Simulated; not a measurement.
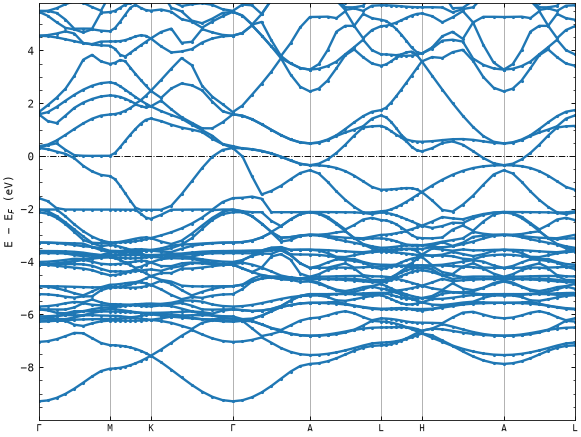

Band structure. Energies are counted from the Fermi level. The path runs straight from each named point to the next.

> Which system does the plot belong to?
A. Be$_{2}$Ag, space group Fd-3m (No. 227), 6 atoms in the cell; PBE
B. BaAu$_{5}$, space group P6/mmm (No. 191), 6 atoms in the cell; PBE
C. LiCrO$_{2}$, space group R-3m (No. 166), 4 atoms in the cell; PBE
D. CdTe, space group F-43m (No. 216), 2 atoms in the cell; PBE+SOC

B. A metal: 3 bands cross the Fermi level along this path. At Γ the nearest levels lie 1.59 eV below and 0.30 eV above the Fermi level. A hexagonal (primitive) lattice: the path Γ–M–K–Γ–A–L–H–A–L runs through the special points of its Brillouin zone.

Method: DFT, PBE, PAW with the program's default frozen-core files, scalar-relativistic, no spin polarisation, 6×6×7 k mesh, 420 eV cutoff.

The cell is at 7 GPa in this functional. Spin-orbit coupling is left out, which matters for Au.

Time and hardware: 4 timed runs behind this (inputs of 2 to 6 atoms) took 33 s to 11 min of wall time each, on 1 to 2 threads (processor not recorded). The program was a development build.
